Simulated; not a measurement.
# TiAl₃: what the fields show

Input

```
crystal:
  lattice:
    - [-1.9226734293, 1.9226734293, 4.3114047961]
    - [1.9226734293, -1.9226734293, 4.3114047961]
    - [1.9226734293, 1.9226734293, -4.3114047961]
  atoms:
    - { symbol: Ti, position: [0.0037793501, 0.0037793501, 0.0] }
    - { symbol: Al, position: [0.4930417111, 0.4930417111, 0.0] }
    - { symbol: Al, position: [0.7501267383, 0.2501267383, 0.5] }
    - { symbol: Al, position: [0.2501267383, 0.7501267383, 0.5] }
basis:
  ecutwfc: 420
kpoints:
  mp_grid: { grid: [18, 18, 18] }
hamiltonian:
  xc: pbe
scf:
  occupations: { method: gaussian, width: 0.15 }
output:
  forces: true
  stress: true
  eigenvalues: true
  write_density: true
  write_potential: true
  elf: true
  volumetric_format: npy
```

Command:

```sh
dft run input.yaml --threads 2 --pin off --max-ram 5120MiB --backend cpu --events-out ev --progress --plain --runs-dir out
```

Below, planes, directions and counts refer to the conventional cell (a = 3.85 Å, b = 3.85 Å, c = 8.62 Å, α = 90.00°, β = 90.00°, γ = 90.00°).

Space group I4mm; a cell that goes back to a database of computed crystals (as listed there, or changed since), not necessarily the ambient phase; computed without spin polarisation.

Level of theory: DFT PBE, scalar-relativistic, plane waves, PAW.

Core electrons are frozen (PAW), and the valence fields are smoothed inside the atomic spheres.

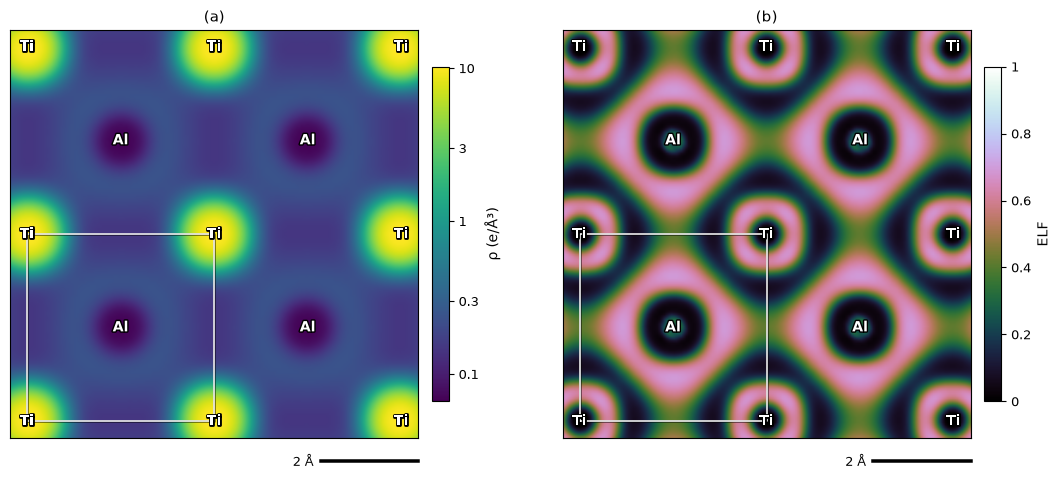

Figure 1. (a) valence electron density; (b) ELF on the (001) plane of the conventional cell.

### What do the fields say about this system?

Atoms in the plane: Ti and Al. Ti–Al (2.72 Å): the density is about 0.23 e/Å³ at the midpoint; the ELF is about 0.35 at the midpoint. Between the atoms the lowest density in this plane is 0.15 e/Å³. The features right at Ti lie inside the PAW spheres, where the map follows smoothed inner orbitals and isn't to be read closely.

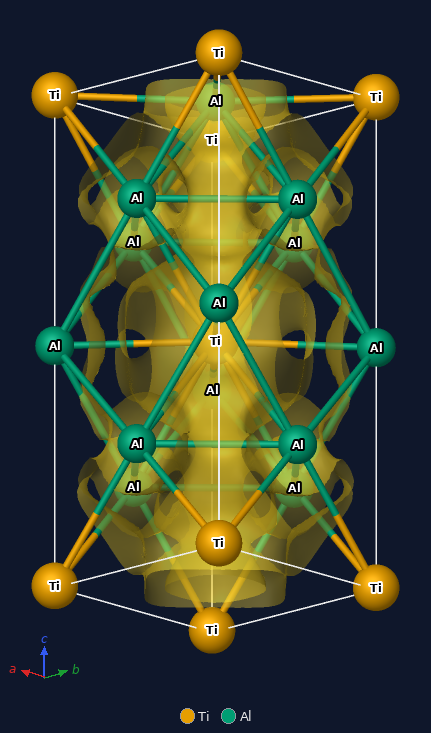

Figure 2. Isosurface of the electron localisation function at 0.55 (yellow), seen at an oblique angle. Only the valence region is drawn (cores and ρ < 0.01 e/Å³ removed). Sticks mark near contacts.

### What do the ELF domains correspond to?

The surface consists of one network that runs through the whole crystal, counted in one cell of 8 atoms. Regions shared between cells count once. Profiles from the grid: Al–Al (2.72 Å): the ELF peaks at about 0.70 between the atoms.

### Does the calculation make it a metal, or give it a gap?

It is gapless in this calculation (a metal or semimetal).

The PBE single point behind this (4 atoms in its input) needed 29 s of wall time on 2 threads of Arm Neoverse V1, with a peak memory of 0.75 GiB. The host was shared with other jobs. The program was a development build.
